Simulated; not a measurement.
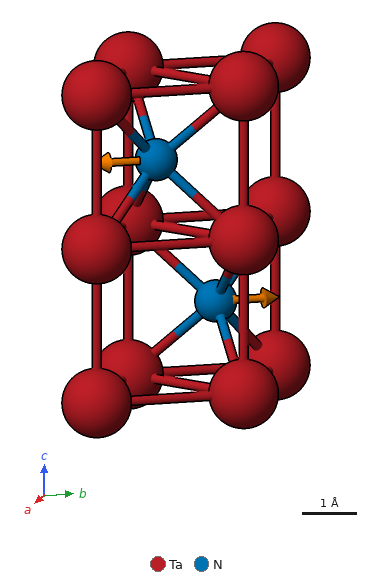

One vibrational mode of a crystal of TaN relaxed at 3 GPa at the zone centre. The orange arrows are the displacements of the atoms (eigenvector over the root of the mass), of arbitrary overall length and sign. A ball-and-stick model of the cell of the calculation, seen slightly off an axis.

All numbers below come from DFT PBEsol, scalar-relativistic, plane waves, PAW.

Input file:
```yaml
crystal:
  lattice:
    - [2.8830943423, 0.0, 0.0]
    - [-1.4415471712, 2.4968329419, 0.0]
    - [0.0, 0.0, 5.8414719188]
  atoms:
    - { symbol: Ta, position: [0.0, 0.0, 0.0] }
    - { symbol: Ta, position: [0.0, 0.0, 0.5] }
    - { symbol: "N", position: [0.3333333333, 0.6666666667, 0.25] }
    - { symbol: "N", position: [0.6666666667, 0.3333333333, 0.75] }
basis:
  ecutwfc: 420
kpoints:
  mp_grid: { grid: [18, 18, 8] }
hamiltonian:
  xc: pbesol
scf:
  occupations: { method: fermi_dirac, width: 0.15 }
output:
  eigenvalues: true
phonons:
  method: dfpt
  eigenvectors: true
```

Command:
```bash
dft run input.yaml --threads 1 --pin off --max-ram 3072MiB --backend cpu --events-out ev --progress --plain --runs-dir out
```

The frequencies depend somewhat on the k-mesh and the smearing.

Question: What mode is this, and where does it lie in the spectrum?

Answer: This is the E₂g mode (doubly degenerate; one member of the set is drawn) at 15.3 THz, optical level 4 of 6, counted from below, Raman-active by symmetry. The Ta atoms stay at rest; atoms of one kind move against one another, with no net shift of their sublattice.

The PBEsol phonon run behind this took 5 min (wall time) on one thread of Intel Xeon Platinum 8259CL (Skylake/Cascade Lake), with a peak memory of 2.1 GiB. The host was shared, so the time is rough. The program was a development build.
